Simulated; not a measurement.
System: rocksalt RbCl, space group Fm-3m, 2 atoms in the primitive cell, relaxed with r2SCAN; cubic a = 6.611 Å. Starting point: PBE, built-in PAW set, no spin polarisation, no spin-orbit coupling, 4×4×4 k mesh, 420 eV cutoff, fixed occupations. Many-body step: G0W0 with empty bands 301, screening cutoff 150 eV and frequency treatment contour deformation.

In PBE the smallest gap over these k points is 4.96 eV, with direct gaps of 4.96 eV at Γ, 6.32 eV at X and 7.88 eV at W.

Q: What does G0W0 give?

A: Over the k points that were corrected, the smallest gap goes from 4.96 eV in PBE (direct at Γ) to 7.63 eV in G0W0 (direct at Γ), a change of +2.67 eV (+54 %). Counted from the valence top, the lowest empty level moves by +2.67 eV at Γ, +2.86 eV at X and +2.92 eV at W; over the 8 points that were corrected the shifts run from +2.67 to +2.92 eV: a spread of 0.25 eV on a mean of 2.81 eV, so one scissor shift describes them only roughly. The quasiparticle weight (renormalisation factor) lies between 0.80 and 0.87 for the top filled and first empty levels.

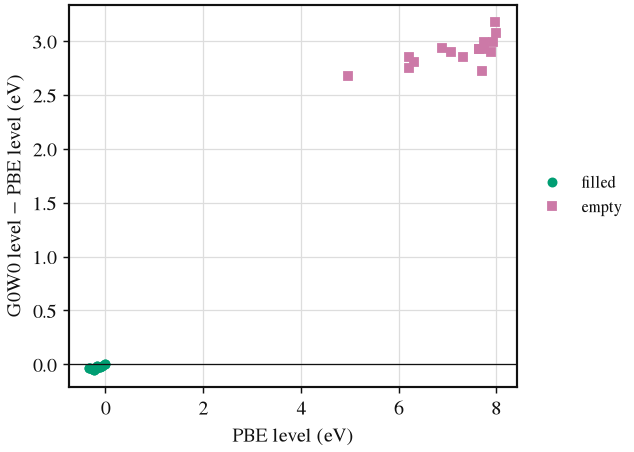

Change of each level from PBE to G0W0 against its PBE energy, both sets counted from their own valence top.

```csv
k point,PBE direct gap (eV),G0W0 direct gap (eV)
Γ,4.96,7.63
X,6.32,9.20
W,7.88,10.86
```

The k mesh is thin for GW. Bands, cutoffs and mesh are finite, so these values aren't at the basis limit.

The run behind this (2 atoms in its input) took 20 s of wall time on 4 threads of Intel Xeon 6975P-C (Granite Rapids), with a peak memory of 0.88 GiB. The command was `dft run input.yaml --threads 4 --pin off --max-ram 5529MiB --backend cpu --events-out ev --progress --plain --runs-dir out`. The host was shared, so the time is rough. The program was a development build.
